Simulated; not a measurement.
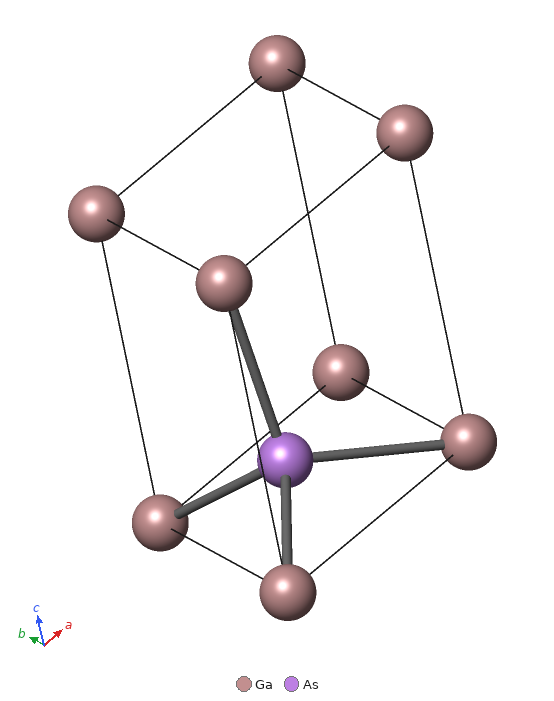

Ball-and-stick drawing of the structure, looking slightly off an axis. The simulation cell is outlined; an atom on or near a face, edge or corner is repeated at each equivalent position.

```yaml
crystal:
  lattice:
    - [0.00000, 2.87269, 2.87269]
    - [2.87269, 0.00000, 2.87269]
    - [2.87269, 2.87269, 0.00000]
  atoms:
    - { symbol: Ga, position: [0.00000, 0.00000, 0.00000] }
    - { symbol: As, position: [0.25000, 0.25000, 0.25000] }
```

The numbers come from DFT PBE, scalar-relativistic, plane waves, PAW, using 420 eV cutoff, the zone sampled with 12×12×12 points, Gaussian smearing of 0.02 eV, no spin polarisation.

Predict the Bader charges.

Answer. Ga +0.67 e; As -0.67 e.

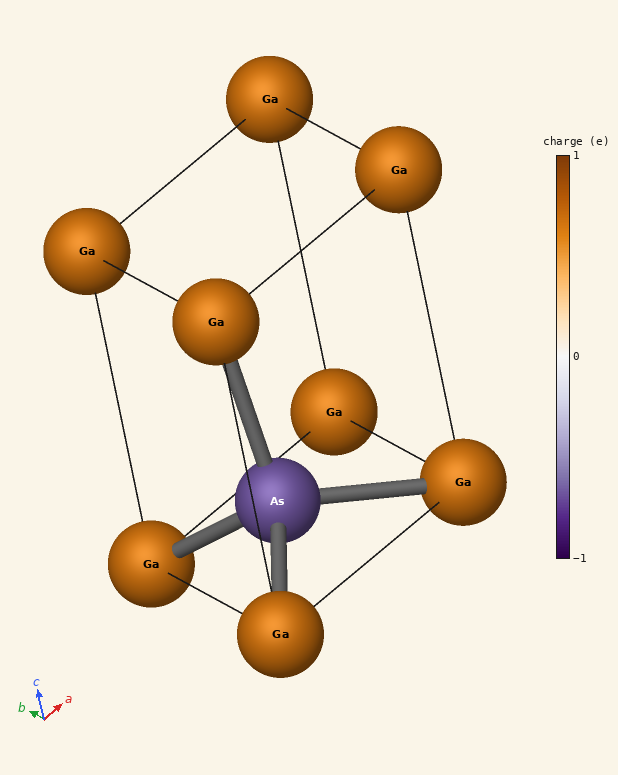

The atoms coloured by those charges.

The structure was taken from a structure as deposited in the Crystallography Open Database. Earlier steps of the study, as a rule a relaxation of our own, may have changed the cell and positions, so they can lie some per cent off the listed ones. The program was used for an electronic-structure calculation on it.

Cost: a run of the PBE single point behind this (2 atoms in its input) took 38 s on one thread of Arm Neoverse V2. Launch command: `dft run input.yaml --threads 1 --pin off --max-ram 2560MiB --backend cpu --events-out ev --progress --plain --runs-dir out`. The host was shared with other jobs. The program was a development build.
